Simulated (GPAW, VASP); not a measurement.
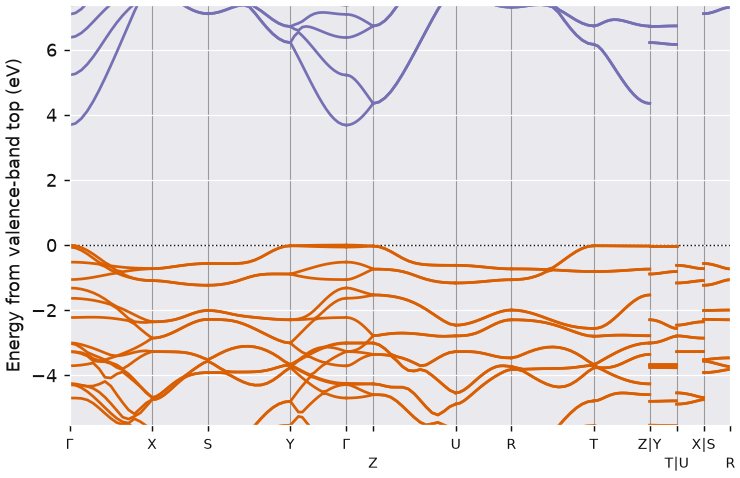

Band structure. Energies are counted from the top of the valence band.

Q: Which of these calculations gave it?
A. wurtzite GaP, space group P6_3mc, 4 atoms in the cell (a = 3.842 Å, c = 6.333 Å (hexagonal axes)); revPBE+SOC
B. Mg₂ZnO₃, space group P-3m1, 6 atoms in the cell (a = 3.033 Å, c = 7.403 Å (hexagonal axes)); r2SCAN
C. Al₂O₃, space group Pnnm (No. 58), 10 atoms in the cell (a = 4.61 Å, b = 9.56 Å, c = 3.12 Å, α = 90.00°, β = 90.00°, γ = 90.00°); revTPSS

A: C. A wide-gap semiconductor or insulator. The gap along this path is 3.68 eV and direct: both edges lie at Γ. At Y the top valence band lies only 0.02 eV lower. The top valence level at Γ is a single band, not degenerate (spin aside). The next level lies only 0.06 eV lower. The direct gaps are 4.38 eV at Z, 6.24 eV at Y and 7.67 eV at S. A primitive orthorhombic lattice: the path Γ–X–S–Y–Γ–Z–U–R–T–Z|Y–T|U–X|S–R runs through the special points of its Brillouin zone.

VASP 6.6.1; revTPSS, VASP PAW PBE potentials, release 64 (Al, O), no spin polarisation, no spin-orbit coupling, 6×3×9 k mesh, 520 eV cutoff, Fermi-Dirac smearing of 0.05 eV.

The PAW data sets were made with another functional. LDA, GGA and most meta-GGA functionals understate gaps. The usual form of Al2O3 is corundum. In reduced coordinates of the cell that was run, X is (0, 0, 0.5), S is (0.5, 0, 0.5), Y is (0.5, 0, 0), Z is (0, 0.5, 0), U is (0, 0.5, 0.5), R is (0.5, 0.5, 0.5) and T is (0.5, 0.5, 0).

Wall times: revPBE band structure in GPAW (4 atoms), 25 s on one thread of AMD EPYC 9R45 (Zen 5); r2SCAN band structure in GPAW (6 atoms), 5 min on one thread of Arm Neoverse V2. The hosts were shared with other jobs, which can slow a run.
